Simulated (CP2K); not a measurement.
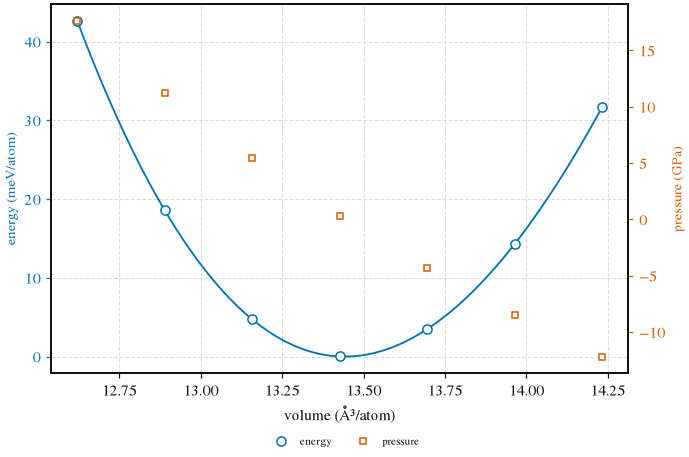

Plotted: energy and pressure against volume for AlIr, space group Pm-3m (No. 221).

Cell as given: a = 2.995 Å, b = 2.995 Å, c = 2.995 Å, α = 90.00°, β = 90.00°, γ = 90.00°; 2 atoms.

Method: DFT in Gaussian orbitals with a plane-wave density, no spin polarisation; energies at scaled volumes of the given cell, shape and fractions fixed, counted from the fit's minimum, third-order Birch-Murnaghan fit (CP2K 2026.2). Level: PBEsol.

k mesh 9×9×9; occupations Fermi–Dirac; smearing width 0.05 eV; potentials GTH PBE with UZH TZVP basis; density cutoff 6123 eV; program settings ngrids 5, basis sets Ir TZVP-MOLOPT-PBE-GTH-q17, basis sets Al TZVP-MOLOPT-PBE-GTH-q3, cutoff ry 450 Ry, rel cutoff ry 60 Ry.

The numbers behind the figure:

| volume (Å³/atom) | energy (meV/atom) | pressure (GPa) |
| --- | --- | --- |
| 12.62 | 42.62 | 17.62 |
| 12.89 | 18.56 | 11.19 |
| 13.16 | 4.73 | 5.44 |
| 13.43 | 0.02 | 0.28 |
| 13.70 | 3.47 | −4.34 |
| 13.96 | 14.28 | −8.48 |
| 14.23 | 31.65 | −12.18 |

Timing: the PBEsol equation of state behind this (2 atoms in its input) took 8 min of wall time on one thread of Intel Xeon Platinum 8488C (Sapphire Rapids). The host was shared with other jobs.
